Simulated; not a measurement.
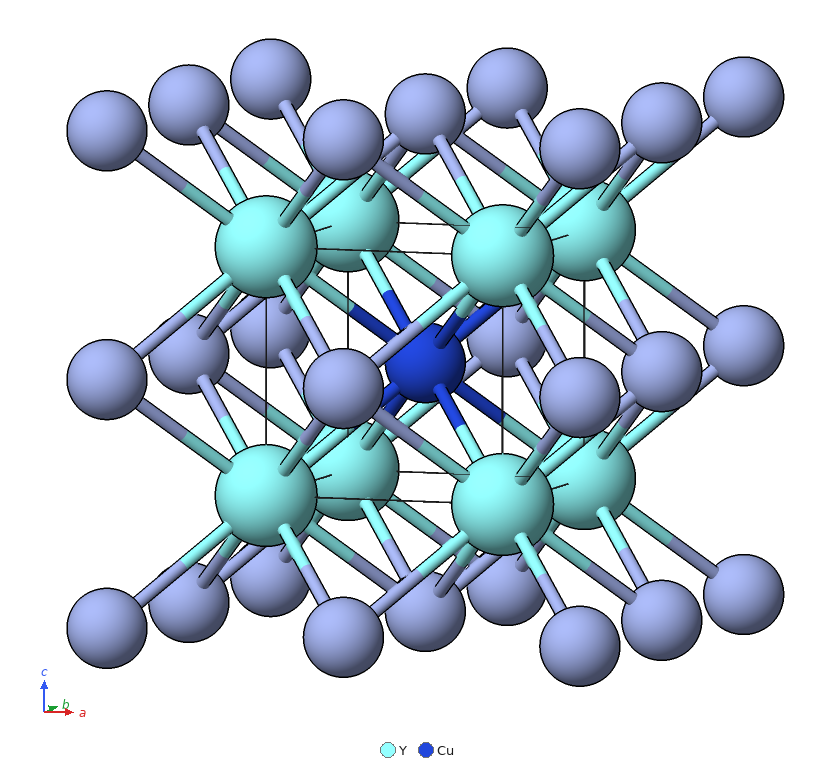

We look at a ball-and-stick model of the crystal slightly off an axis. The wireframe shows the conventional unit cell. Bonded atoms from the next cells complete the picture, in fainter colours.

Bonds shown: Cu–Y up to 3.36 Å (cut-off distances).

Count the atoms and give the formula.

Answer. YCu. The cell holds 1 Y, 1 Cu, counting shared atoms by their share.

What is the Hermann-Mauguin symbol of the space group?

Answer. Pm-3m (No. 221), with Y on 1a and Cu on 1b.

To which structure type does it belong?

Answer. Caesium chloride (CsCl, B2) type.

What does the coordination shell of Y look like?

Answer. Eight Cu in a cubic arrangement.

What is Cu bonded to?

Answer. Each Cu has eight Y in a cubic arrangement.

How far does the bonding extend?

Answer. The bonds build a three-dimensional framework.

The structure was taken from a structure listed in the Materials Project. The cell was then strained or its atoms displaced on purpose. It went into a calculation with the program.

The PBE single point behind this (2 atoms in its input) took 3.4 s of wall time on one thread (processor not recorded). The program was a development build.
